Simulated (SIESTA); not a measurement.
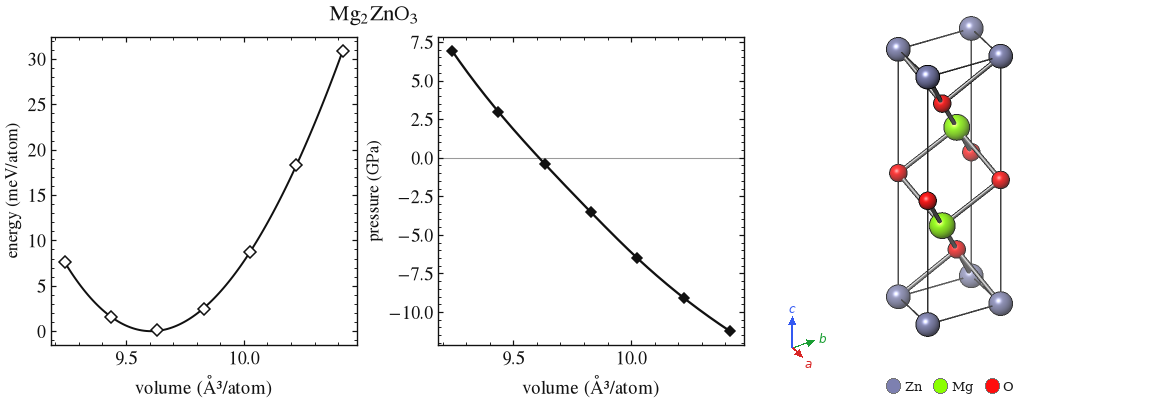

The figure shows the energy and pressure against volume for Mg₂ZnO₃, space group P-3m1 (No. 164). The conventional cell is drawn beside the plot.

Structure:
```yaml
crystal:
  lattice:
    - [3.03300, 0.00000, 0.00000]
    - [-1.51650, 2.62665, 0.00000]
    - [0.00000, 0.00000, 7.40332]
  atoms:
    - { symbol: Zn, position: [0.00000, 0.00000, 0.00000] }
    - { symbol: Mg, position: [0.66667, 0.33333, 0.33420] }
    - { symbol: Mg, position: [0.33333, 0.66667, 0.66580] }
    - { symbol: O, position: [0.00000, 0.00000, 0.50000] }
    - { symbol: O, position: [0.66667, 0.33333, 0.82738] }
    - { symbol: O, position: [0.33333, 0.66667, 0.17262] }
```

Method: DFT in numerical atomic orbitals with pseudopotentials, no spin polarisation; energies at scaled volumes of the given cell, shape and fractions fixed, counted from the fit's minimum, third-order Birch-Murnaghan fit (SIESTA 5.4.2). Level: PBEsol.

- k mesh: 10×10×4
- occupations: Fermi–Dirac
- smearing width: 0.05 eV
- potentials: PseudoDojo 0.4 standard, converted to PSML, two zetas on semicore shells
- program settings: basis DZP, mesh cutoff 800 Ry

How stiff is the solid, and where is its volume at rest?

Answer. A third-order Birch–Murnaghan fit gives V0 = 9.61 Å³/atom, B0 = 163 GPa and B′ = 3.6.

Read off the course of the pressure.

Answer. It falls from 6.93 GPa at volume 9.24 Å³/atom to −11.24 GPa at 10.42 Å³/atom, and changes sign near 9.61 Å³/atom.

Note: mulliken charges of long orbitals; short basis over semicore shells; valence orbitals made in semicore potential; the atomic fractions, and in a volume scan the shape, are frozen while scaling, which makes layered, chain and framework solids too stiff.

The PBEsol equation of state behind this (6 atoms in its input) took 8.5 min of wall time on one thread of Arm Neoverse V2. The host was shared with other jobs.
